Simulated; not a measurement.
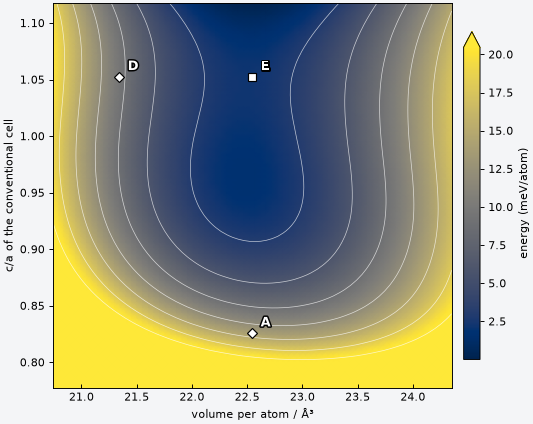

Mg (I4/mmm, No. 139; 1 atom in the cell). 
- The energy is mapped over volume and the cell's shape.
- First axis: volume per atom. Second axis: c/a of the conventional cell.
- Nothing is relaxed (symmetry fixes all fractional coordinates).
- Grid: 7 × 7 points.
- Points are written as (first, second).
- All energies are given in meV/atom relative to the lowest grid point.
- Level of theory: DFT PBEsol, scalar-relativistic, plane waves, PAW. Settings: cutoff 520 eV, k-mesh 20×20×20, gaussian smearing 0.15 eV, no spin polarisation.

Drawn: a smooth colour map with a few white contour lines, one colour for all values above the top of the scale, lettered points. Between grid points the surface is interpolated.

Question: What kind of point is each of D, E: minimum, saddle, maximum or slope?

Answer: D: on a slope; E: saddle point. (In these two coordinates alone; a stationary point may lie a little off the grid point.)

Question: Rank the lettered points by energy, lowest first.

Answer: E (2.2 meV/atom), D (9.6 meV/atom), A (14.1 meV/atom).

Run time: the run behind this took 12 min of wall time on one thread of Arm Neoverse N1. Launch command: `dft run input.yaml --threads 1 --pin off --max-ram 2048MiB --backend cpu --events-out ev --progress --plain --runs-dir out`. The host was shared, and the program was a development build.
